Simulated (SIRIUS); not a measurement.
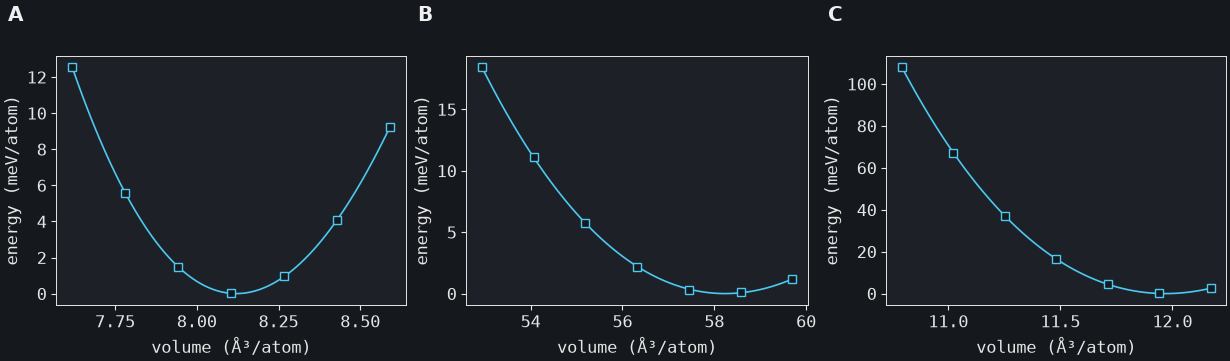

Each panel shows the energy against volume for one of these solids: Be, P6_3/mmc (No. 194); HfN, Fm-3m (No. 225); Sr, Fm-3m (No. 225).

Method: all-electron LAPW DFT, no spin polarisation; energies at scaled volumes of the given cell, shape and fractions fixed, counted from the fit's minimum, third-order Birch-Murnaghan fit (SIRIUS 7.12.0). Level: RPBE.

> Which panel belongs to which solid?

A is Be (energy from 0.01 meV/atom to 12.54 meV/atom, V0 8.121 Å³/atom, B0 118 GPa); B is Sr (energy from 0.17 meV/atom to 18.42 meV/atom, V0 58.24 Å³/atom, B0 10.7 GPa); C is HfN (energy from 0 meV/atom to 108 meV/atom, V0 11.97 Å³/atom, B0 247 GPa).

For Be, limits of the calculation: the atomic fractions, and in a volume scan the shape, are frozen while scaling, which makes layered, chain and framework solids too stiff.

Run times: 3 timed runs behind this (RPBE equation of state) took 1.9 to 19 min of wall time each, on one thread of Arm Neoverse V1 or Arm Neoverse V2. The hosts were shared, so the times are rough.
